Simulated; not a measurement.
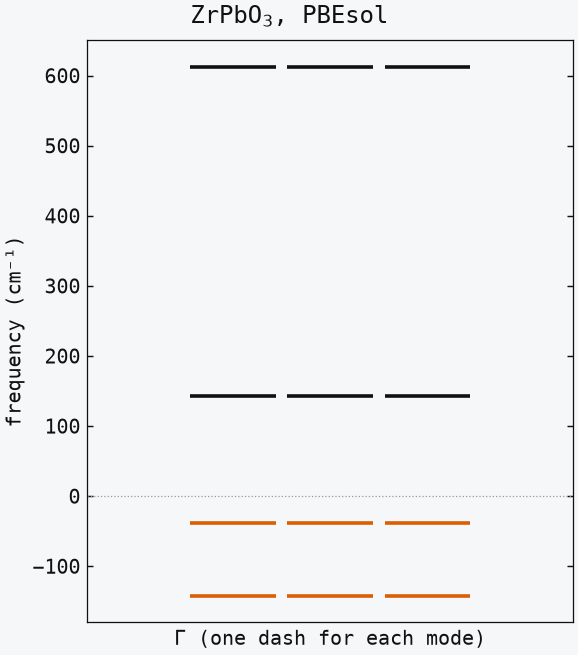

Caption: Zone-centre optical phonon frequencies (the three acoustic modes are left out) for ZrPbO₃, space group Pm-3m (No. 221). Imaginary frequencies are drawn as negative.

Six modes are imaginary, the softest at 142.6i cm⁻¹, so the structure is dynamically unstable. The highest mode lies at 612.6 cm⁻¹ (without the field of polar modes). The optical modes lie at 142.6i (×3), 37.7i (×3), 142.4 (×3), 612.6 (×3) cm⁻¹.

How it was computed, with an electronic-structure code: harmonic phonon frequencies at the zone centre with atoms at rest in the given cell, without the long-range term of polar modes, the three translations left out, imaginary frequencies are negative; plane waves with PAW datasets, Γ-centred k mesh. Level: PBEsol, no spin polarisation.

wave cutoff 420 eV; k mesh 8×8×8; occupations fixed; pressure 8 GPa; phonon method linear response.

Starting cell:
```xyz
5
Lattice="4.0824 0.0000 0.0000 0.0000 4.0824 0.0000 0.0000 0.0000 4.0824" Properties=species:S:1:pos:R:3 pbc="T T T"
Zr    0.0000    0.0000    0.0000
Pb    2.0412    2.0412    2.0412
O     2.0412    0.0000    0.0000
O     0.0000    0.0000    2.0412
O     0.0000    2.0412    0.0000
```

Limits of the calculation: response not fully shown to be converged on the k mesh.

Timing: the PBEsol phonon run behind this took 8.7 min on one thread of AMD EPYC 7571, with a peak memory of 1.6 GiB. Command: `dft run input.yaml --threads 1 --pin off --max-ram 3072MiB --backend cpu --events-out ev --progress --plain --runs-dir out`. The host was shared, so the time is rough. The program was a development build.
